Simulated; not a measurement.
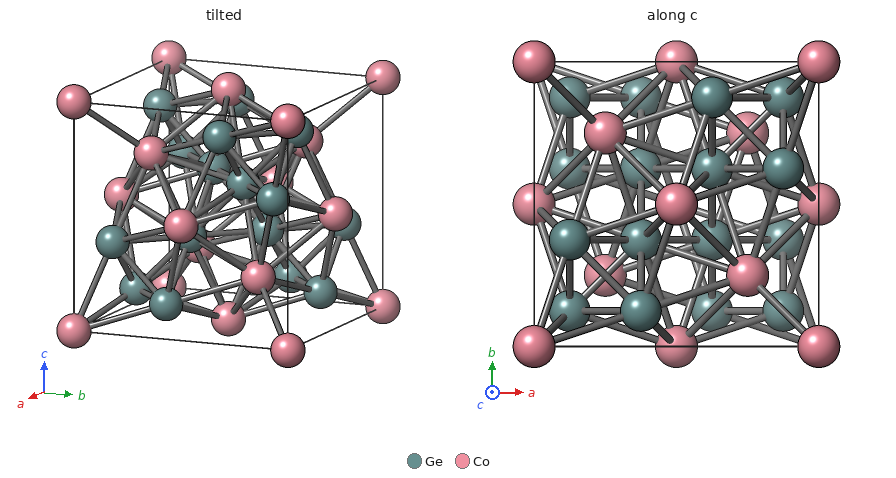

A ball-and-stick picture of a crystal structure, seen slightly off an axis and along the c axis. The parallelepiped is the conventional unit cell.

Caption:

- The material is CoGe2.
- It belongs to space group Fd-3m (No. 227) and has a face-centred cubic lattice.
- Its structure type: cubic Laves phase (C15, MgCu₂ type).
- Atoms per cell: 24 (8 Co, 16 Ge).
- Each Ge atom is coordinated by six Ge and six Co. The neighbours of Co are twelve Ge and four Co.
- The bonds build a three-dimensional framework.

Source of the structure: a structure as deposited in the Crystallography Open Database, with elements exchanged, so it need not be a known form of the compound. The geometry was optimised with the program, DFT r2SCAN, scalar-relativistic, plane waves, PAW.

The r2SCAN cell relaxation behind this (6 atoms in its input) took 79 s on one thread of Intel Xeon Platinum 8259CL (Skylake/Cascade Lake), with a peak memory of 0.79 GiB. The host was shared, so the time is rough. The program was a development build.
